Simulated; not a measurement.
```yaml
crystal:
  lattice:
    - [3.70704, 0.00000, 0.00000]
    - [-1.85352, 3.21039, 0.00000]
    - [0.00000, 0.00000, 22.79816]
  atoms:
    - { symbol: Se, position: [0.66667, 0.33333, 0.19738] }
    - { symbol: Pt, position: [0.00000, 0.00000, 0.25567] }
    - { symbol: Se, position: [0.33333, 0.66667, 0.31340] }
    - { symbol: Se, position: [0.33333, 0.16667, 0.43662] }
    - { symbol: Pt, position: [0.00000, 0.50000, 0.49436] }
    - { symbol: Se, position: [0.66667, 0.83333, 0.55264] }
```

A point of a scan over the structure, not its minimum; PAW files of the earlier set (soft_1).

Level of theory: DFT PBE+D3(BJ), scalar-relativistic, plane waves, PAW.

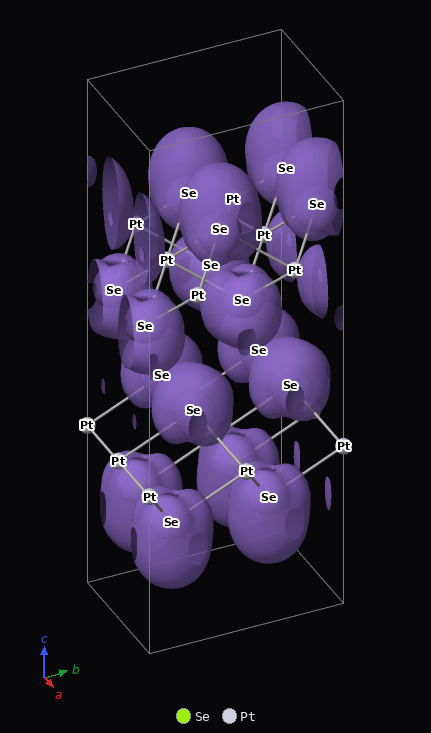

PtSe$_{2}$ (slab). Isosurface of the ELF at 0.65 (purple), seen slightly off an axis. Only the valence region is drawn (cores and ρ < 0.01 e/Å³ removed). Sticks mark near contacts.

Core electrons are frozen (PAW), and the valence fields are smoothed inside the atomic spheres.

**Describe the localisation domains.**

The ELF exceeds this value in four regions wrapped around Se (the valence shell of each), counted in one cell of 6 atoms. Counts are for one cell; the picture repeats the cell along the surface.

Values along some short contacts:
Pt–Se (2.51 Å): the ELF is about 0.50 at the midpoint.

**Metal or insulator at this level of theory?**

It is gapped, with a Kohn–Sham gap of 0.47 eV on the k-point mesh, an upper bound to the gap of this method.

The PBE+D3(BJ) relaxation behind this (6 atoms in its input) took 2.7 min of wall time on one thread of Intel Xeon 6975P-C (Granite Rapids), with a peak memory of 0.68 GiB. Command: `dft run input.yaml --threads 1 --pin off --max-ram 3072MiB --backend cpu --events-out ev --progress --plain --runs-dir out`. The host was shared with other jobs. The program was a development build.
